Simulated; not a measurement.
System: C, space group Fd-3m (No. 227).

The given structure:
```
CELL_PARAMETERS angstrom
1.78014 -1.78014 0.00000
1.78014 0.00000 -1.78014
7.12057 7.12057 7.12057
ATOMIC_POSITIONS crystal
C 0.66667 0.66667 0.27087
C 0.00000 0.00000 0.10420
C 0.33333 0.33333 0.43753
C 0.66667 0.66667 0.77087
C 0.00000 0.00000 0.60420
C 0.33333 0.33333 0.93753
C 0.66667 0.66667 0.39587
C 0.00000 0.00000 0.22920
C 0.33333 0.33333 0.56253
C 0.66667 0.66667 0.89587
C 0.00000 0.00000 0.72920
C 0.33333 0.33333 0.06253
```

How it was computed, with an electronic-structure code: rigid opening of a crystal across a plane by lengthening cell vector c along the normal, one cut a cell, unrelaxed, by plane-wave density functional theory with PAW datasets, free energies less that of the undisturbed cell; scalar-relativistic. Level: r2SCAN, no spin polarisation.

```json
{"setting": "wave cutoff", "value": "500 eV"}
{"setting": "k mesh", "value": "10×10×2"}
{"setting": "occupations", "value": "Gaussian"}
{"setting": "smearing width", "value": "0.05 eV"}
{"setting": "k shift", "value": "(0, 0, 0) (mesh steps)"}
{"setting": "start", "value": "relaxed"}
{"setting": "height of the cut", "value": "0 (fraction of cell vector c)"}
```

Predict the separation energy against opening. The opening takes the values −0.30, −0.15, 0.00, 0.25, 0.50, 0.75, 1.00, 1.50, 2.00, 3.00, 6.00 Å.

The energy levels off at about 15600 mJ/m², the work of separating the two rigid halves, or 7790 mJ/m² for each new face on average. The energy rises on both sides of the starting structure, which is therefore the lowest of these points. The separation energy is 5695.2 mJ/m² at opening −0.30 Å and 15587.2 mJ/m² at 6.00 Å; the lowest computed point is at opening 0.00 Å (0.0 mJ/m²), and no other minimum shows. The greatest sampled traction is 106 GPa.

```
opening (Å)  separation energy (mJ/m²)
      -0.30                     5695.2
      -0.15                     1051.2
       0.00                        0.0
       0.25                     1455.6
       0.50                     4040.0
       0.75                     6594.6
       1.00                     8808.2
       1.50                    12047.0
       2.00                    13964.0
       3.00                    15392.6
       6.00                    15587.2
```

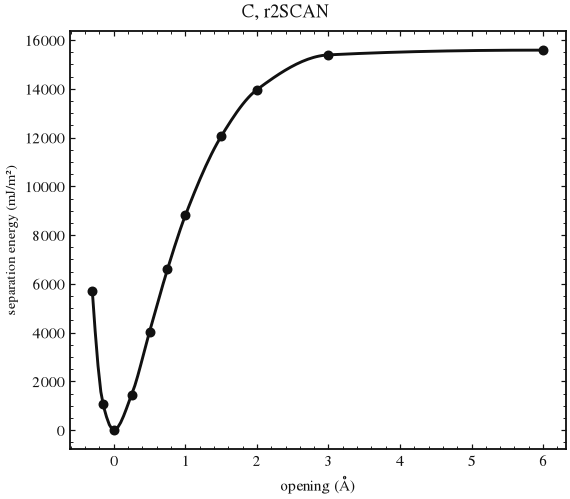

Keep in mind: gap closes along the scan on a mesh chosen for the insulator.

Run times: 11 of the runs behind this (r2SCAN single point; inputs of 12 atoms) took 5.2 to 12 s of wall time each (median 6.1 s), on 2 threads of Arm Neoverse V1. Launch command: `dft run input.yaml --threads 2 --pin off --max-ram 5120MiB --backend cpu --events-out ev --progress --plain --runs-dir out`. The hosts were shared, and the program was a development build.
